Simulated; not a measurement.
System: SrAg4Sb2.

```yaml
crystal:
  lattice:
    - [4.78765, 0.00000, 0.00000]
    - [-2.39383, 4.14623, 0.00000]
    - [0.00000, 0.00000, 25.37233]
  atoms:
    - { symbol: Sr, position: [0.00000, 0.00000, 0.00000] }
    - { symbol: Sr, position: [0.66667, 0.33333, 0.33333] }
    - { symbol: Sr, position: [0.33333, 0.66667, 0.66667] }
    - { symbol: Ag, position: [0.00000, 0.00000, 0.14259] }
    - { symbol: Ag, position: [0.66667, 0.33333, 0.47592] }
    - { symbol: Ag, position: [0.33333, 0.66667, 0.80925] }
    - { symbol: Ag, position: [0.66667, 0.33333, 0.19075] }
    - { symbol: Ag, position: [0.33333, 0.66667, 0.52408] }
    - { symbol: Ag, position: [0.00000, 0.00000, 0.85741] }
    - { symbol: Ag, position: [0.33333, 0.66667, 0.10083] }
    - { symbol: Ag, position: [0.00000, 0.00000, 0.43416] }
    - { symbol: Ag, position: [0.66667, 0.33333, 0.76749] }
    - { symbol: Ag, position: [0.33333, 0.66667, 0.23251] }
    - { symbol: Ag, position: [0.00000, 0.00000, 0.56584] }
    - { symbol: Ag, position: [0.66667, 0.33333, 0.89917] }
    - { symbol: Sb, position: [0.00000, 0.00000, 0.25501] }
    - { symbol: Sb, position: [0.66667, 0.33333, 0.58835] }
    - { symbol: Sb, position: [0.33333, 0.66667, 0.92168] }
    - { symbol: Sb, position: [0.66667, 0.33333, 0.07832] }
    - { symbol: Sb, position: [0.33333, 0.66667, 0.41165] }
    - { symbol: Sb, position: [0.00000, 0.00000, 0.74499] }
```

Space group R-3m.

All numbers below come from DFT PBE, spin-orbit coupling, plane waves, PAW.

Question: Predict the valence pseudo-density and electron localisation function between the atoms.

Answer: Ag–Sb (2.85 Å): the density is about 0.28 e/Å³ at the midpoint; the ELF is about 0.35 at the midpoint: no localised pair shows between them.

Question: Does the calculation give a band gap?

Answer: It has no gap at the Fermi level in this calculation.

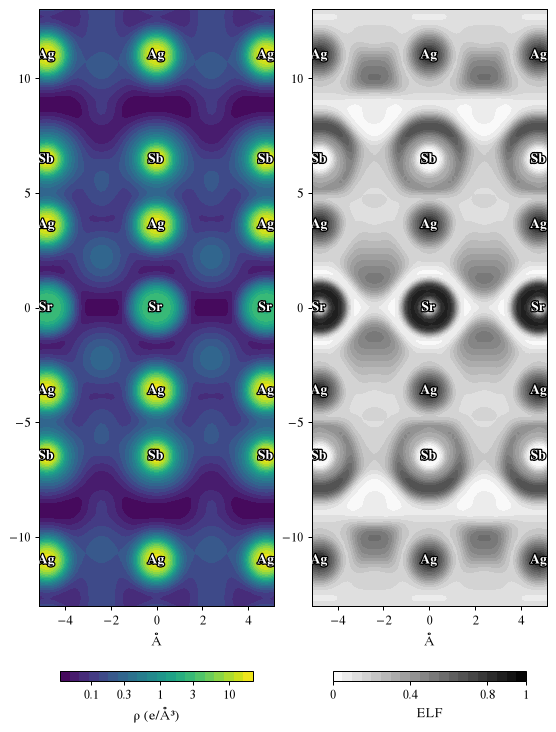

Computed valence pseudo-density and electron localisation function on the (010) plane of the conventional cell, in this order. 

In a PAW calculation such maps are meaningful between the atoms, not at the nuclei.

The PBE single point with spin-orbit coupling behind this (7 atoms in its input) took 5.3 min (wall time) on 4 threads of Arm Neoverse V2, with a peak memory of 3.7 GiB. Command: `dft run input.yaml --threads 4 --pin off --max-ram 10240MiB --backend cpu --events-out ev --progress --plain --runs-dir out`. The host was shared, so the time is rough. The program was a development build.
